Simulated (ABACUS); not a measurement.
System: diamond-type Ge, space group Fd-3m (No. 227), 2 atoms in the primitive cell. The cell is scaled uniformly. Level of theory: PW91, SG15 ONCV 1.2 PBE, no spin polarisation, no spin-orbit coupling, 6×6×6 k mesh, 1075 eV cutoff, Fermi-Dirac smearing of 0.05 eV; code ABACUS 3.10.1.

At a = 5.695 Å the lowest conduction levels at the points plotted lie −0.16 eV (Γ), 0.13 eV (L) and 0.79 eV (X) above the valence top at Γ.

Question: How does each level move from a = 5.542 Å to a = 5.769 Å?

Answer: Γ falls by 1.11 eV, L falls by 0.37 eV and X rises by 0.15 eV. Straight lines against ln V have slopes of −9.2 eV at Γ, −3.1 eV at L and +1.3 eV at X. Going by straight lines between the points, the lowest is the one at L up to about a = 5.608 Å and the one at Γ beyond. With the valence top at Γ, the lowest of these transitions turns from indirect to direct near a = 5.608 Å.

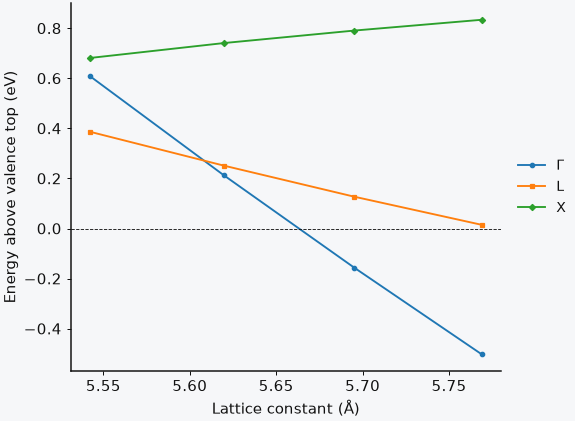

Lowest conduction level at each named k point, counted from the valence-band top at Γ. A negative value at Γ means that the s-like level, then filled, lies under the p-like triplet: the bands are inverted and there is no gap.

```csv
cell,Γ (eV),L (eV),X (eV)
a = 5.542 Å,0.61,0.39,0.68
a = 5.620 Å,0.21,0.25,0.74
a = 5.695 Å,−0.16,0.13,0.79
a = 5.769 Å,−0.50,0.01,0.83
```

The potentials were made for another functional. Spin-orbit coupling is left out, which matters for Ge. Measured Ge has an indirect gap, with the conduction bottom at L. LDA, GGA and most meta-GGA functionals understate gaps. Measured Ge has a positive gap at its own volume; this functional understates it.

Cost: 4 timed runs behind this (PW91 equation of state; inputs of 2 atoms) took 4.6 to 5.2 s of wall time each, on 4 MPI ranks of Intel Xeon 6975P-C (Granite Rapids). The hosts were shared with other jobs, which can slow a run.
